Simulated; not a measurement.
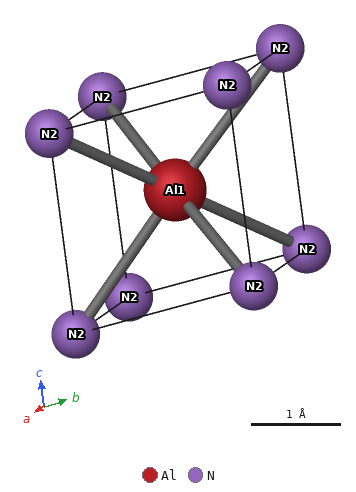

Fig. 1: The input geometry of run A (ball-and-stick view of the cell of the calculation, seen slightly off an axis; atoms are numbered from 1 in the order of the input). Near neighbours in the crystal (not all of them lie inside the picture): Al has 6 N at 1.99 to 2.08 Å; N has 6 Al at 1.99 to 2.08 Å.

## AlN: a changed input and its effect

System: AlN (I4mm, 2 atoms in the cell).
Method of run A: DFT, PBEsol, dispersion d3bjatm, plane waves, PAW, no spin polarisation.

The structure derives from a Materials Project entry. Text and figures count atoms from 1; the logs count them from 0 in places.

## Input, run A
```yaml
crystal:
  lattice:
    - [0.0, 2.034518, 2.034518]
    - [2.034518, 0.0, 2.034518]
    - [2.034518, 2.034518, 0.0]
  atoms:
    - { symbol: Al, position: [0.5110591305, 0.4889408695, 0.5110591305] }
    - { symbol: "N", position: [0.0, 0.0, 0.0] }
basis:
  ecutwfc: 420
  xc_grid: 3
kpoints:
  mp_grid: { grid: [10, 10, 10] }
hamiltonian:
  xc: pbesol
  dispersion: d3bjatm
scf:
  occupations: { method: gaussian, width: 0.02 }
  mixing: { preconditioner: none }
output:
  forces: true
  eigenvalues: true
  stress: true
```

Command:
```bash
dft run input.yaml --threads 1 --pin off --max-ram 1331MiB --backend cpu --events-out ev --progress --plain --runs-dir out
```

Hardware: 1 thread of an x86-64 CPU, shared host.

## Output, shortened to warnings, some set-up lines, iterations and results (run A)
```
Basis set: ecut = 420 eV, 331 PW (Γ), exchange–correlation on 60×60×60 points (27 copies of the dense FFT grid, shifted against one another)
Symmetry: 8 space group operations
k-points: 102 of 1000 (time reversal used)
Initial density: superposition of atomic densities (neutral atoms: chi_scale 0, normalization atom), corrected by the library's trained network
[...]
SCF iter   1: F=—  HF=-906.257310 eV  |F-HF|=—  |Δ(HF+E_count)|=         —  Δρ=1.08e-2  dr2=1.89e-2  ethr=1.77e-3  ⟨swp⟩=4.7  Hψ=5722  notcnv=0
SCF iter   2: F=—  HF=-906.251855 eV  |F-HF|=—  |Δ(HF+E_count)|=   5.46e-3  Δρ=3.78e-3  dr2=1.64e-3  ethr=2.37e-4  ⟨swp⟩=2.6  Hψ=2212  notcnv=0
SCF iter   3: F=—  HF=-906.251354 eV  |F-HF|=—  |Δ(HF+E_count)|=   5.01e-4  Δρ=8.01e-4  dr2=3.48e-5  ethr=2.05e-5  ⟨swp⟩=2.4  Hψ=1514  notcnv=0
SCF iter   4: F=—  HF=-906.251363 eV  |F-HF|=—  |Δ(HF+E_count)|=   9.49e-6  Δρ=4.82e-5  dr2=1.85e-7  ethr=4.35e-7  ⟨swp⟩=1.1  Hψ=836  notcnv=0
SCF iter   5: F=-906.251363 eV  HF=-906.251363 eV  |F-HF|=3.57e-10  |Δ(HF+E_count)|=   1.27e-8  Δρ=4.99e-6  dr2=7.72e-10  ethr=2.31e-9  ⟨swp⟩=2.3  Hψ=1189  notcnv=0
SCF iter   6: F=-906.251363 eV  HF=-906.251363 eV  |F-HF|=2.27e-13  |Δ(HF+E_count)|=  4.45e-10  Δρ=6.96e-7  dr2=2.76e-11  ethr=9.65e-12  ⟨swp⟩=1.2  Hψ=2551  notcnv=0
SCF 1 converged in 6 iterations: F = -906.251363 eV  dr2 = 2.76e-11
SCF converged after 6 iterations
Free energy (F): -906.251363 eV
Harris-Foulkes:  -906.251363 eV  (|F-HF|=2.27e-13)
Internal energy: -906.251363 eV  (E = F + TS)
E sigma→0 (E₀):  -906.251363 eV
Fermi energy:    13.058973 eV
--- Per-component energies (eV) ---
  E_band       = 36.473709
  E_kinetic    = 161.506378
  E_local      = -170.236093  (includes V_loc(G=0)·N_el)
  E_nonlocal   = 54.322632
  E_hartree    = 61.492627
  E_xc         = -101.944279
  E_vxc        = -109.214523  (∫ρ·V_xc dr)
  E_paw        = -577.313489  (= ΣΔE_a)
  E_vpaw       = -22.890014  (= ΣTr[D̂ρ^β])
  E_aug_tail   = 0.000095  (compensation charges beyond the density's cutoff)
  E_ewald      = -333.617460
  E_disp       = -0.509011  (pairwise vdW)
  E_core_change = 0.047238  (= ΣΔE_core)
  E_smearing   = -0.000000  (= −TS)
  E_closure    = 0.000000  (closes the sum)
  Σ components = -906.251363   (vs F -906.251363, Δ=0.00e0)
--- Forces (eV/Å), atoms counted from 1 ---
  atom   1  Al     0.00000000    -0.30263098    -0.00000000
  atom   2  N      0.00000000     0.30263431     0.00000000
  max |Σ_I F_I| component: 3.32e-6 eV/Å
--- Stress (GPa, compression-positive) ---
       -8.923672      -0.000000       0.000000
       -0.000000      -7.779958       0.000000
        0.000000       0.000000      -8.923672
  P = ⅓ Tr σ = -8.5424 GPa (-85.424 kbar)
```

The input of run B differs as follows (lines with − go, lines with + come):
```diff
-  xc_grid: 3
-  dispersion: d3bjatm
-  mixing: { preconditioner: none }
```

How does run B compare with run A?

The total energies belong to different models, so their difference says nothing on which is more stable or more accurate. The pressure goes from −8.54 to −4.16 GPa. The number of SCF iterations is the same.

## Output, shortened to warnings, some set-up lines, iterations and results (run B)
```
Basis set: ecut = 420 eV, 331 PW (Γ), exchange–correlation on 40×40×40 points (8 copies of the dense FFT grid, shifted against one another)
Symmetry: 8 space group operations
k-points: 102 of 1000 (time reversal used)
Initial density: superposition of atomic densities (neutral atoms: chi_scale 0, normalization atom), corrected by the library's trained network
[...]
SCF iter   1: F=—  HF=-905.748308 eV  |F-HF|=—  |Δ(HF+E_count)|=         —  Δρ=1.08e-2  dr2=1.90e-2  ethr=1.77e-3  ⟨swp⟩=4.7  Hψ=5722  notcnv=0
SCF iter   2: F=—  HF=-905.742852 eV  |F-HF|=—  |Δ(HF+E_count)|=   5.46e-3  Δρ=3.78e-3  dr2=1.64e-3  ethr=2.37e-4  ⟨swp⟩=2.6  Hψ=2212  notcnv=0
SCF iter   3: F=—  HF=-905.742351 eV  |F-HF|=—  |Δ(HF+E_count)|=   5.02e-4  Δρ=8.01e-4  dr2=3.48e-5  ethr=2.05e-5  ⟨swp⟩=2.4  Hψ=1514  notcnv=0
SCF iter   4: F=—  HF=-905.742355 eV  |F-HF|=—  |Δ(HF+E_count)|=   4.27e-6  Δρ=4.86e-5  dr2=1.89e-7  ethr=4.35e-7  ⟨swp⟩=1.1  Hψ=836  notcnv=0
SCF iter   5: F=-905.742355 eV  HF=-905.742355 eV  |F-HF|=3.50e-10  |Δ(HF+E_count)|=   1.37e-8  Δρ=5.02e-6  dr2=7.97e-10  ethr=2.36e-9  ⟨swp⟩=2.3  Hψ=1194  notcnv=0
SCF iter   6: F=-905.742355 eV  HF=-905.742355 eV  |F-HF|=2.27e-13  |Δ(HF+E_count)|=  4.39e-10  Δρ=6.92e-7  dr2=2.78e-11  ethr=9.96e-12  ⟨swp⟩=1.2  Hψ=2529  notcnv=0
SCF 1 converged in 6 iterations: F = -905.742355 eV  dr2 = 2.78e-11
SCF converged after 6 iterations
Free energy (F): -905.742355 eV
Harris-Foulkes:  -905.742355 eV  (|F-HF|=2.27e-13)
Internal energy: -905.742355 eV  (E = F + TS)
E sigma→0 (E₀):  -905.742355 eV
Fermi energy:    13.058973 eV
--- Per-component energies (eV) ---
  E_band       = 36.473706
  E_kinetic    = 161.506378
  E_local      = -170.236080  (includes V_loc(G=0)·N_el)
  E_nonlocal   = 54.322620
  E_hartree    = 61.492623
  E_xc         = -101.944281
  E_vxc        = -109.214522  (∫ρ·V_xc dr)
  E_paw        = -577.313487  (= ΣΔE_a)
  E_vpaw       = -22.890012  (= ΣTr[D̂ρ^β])
  E_aug_tail   = 0.000095  (compensation charges beyond the density's cutoff)
  E_ewald      = -333.617460
  E_core_change = 0.047238  (= ΣΔE_core)
  E_smearing   = -0.000000  (= −TS)
  E_closure    = 0.000000  (closes the sum)
  Σ components = -905.742355   (vs F -905.742355, Δ=0.00e0)
--- Forces (eV/Å), atoms counted from 1 ---
  atom   1  Al     0.00000000    -0.30250713     0.00000000
  atom   2  N      0.00000000     0.30251036     0.00000000
  max |Σ_I F_I| component: 3.22e-6 eV/Å
--- Stress (GPa, compression-positive) ---
       -4.537341      -0.000000       0.000000
       -0.000000      -3.393707       0.000000
        0.000000       0.000000      -4.537341
  P = ⅓ Tr σ = -4.1561 GPa (-41.561 kbar)
```

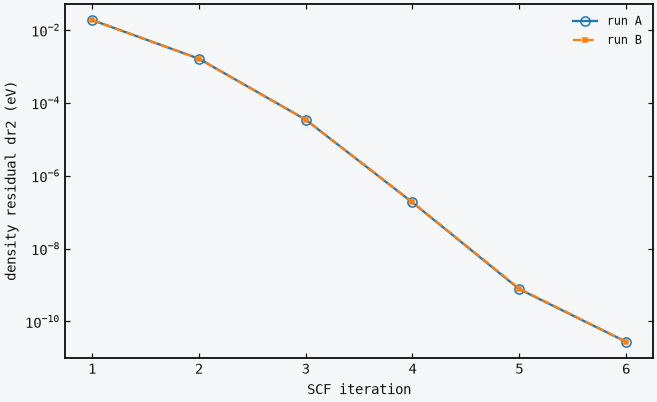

Fig. 2: Convergence of the two runs: density residual dr2 against the SCF iteration. Run A takes 6 iterations in all, and run B takes 6.

## The two runs side by side

```csv
quantity,run A,run B
outcome,converged,converged
free energy per atom (eV),−453.1257,−452.8712
gap on the mesh (eV),4.37,4.37
pressure (GPa),−8.54,−4.16
largest force (eV/Å),0.303,0.303
SCF iterations,6,6
irreducible k-points,102,102
plane waves at Γ,331,331
wall time (shared host),4.3 s,3.5 s
```

For run A: The cell is under a tension of 8.5 GPa at this level, so it is not at its equilibrium volume.
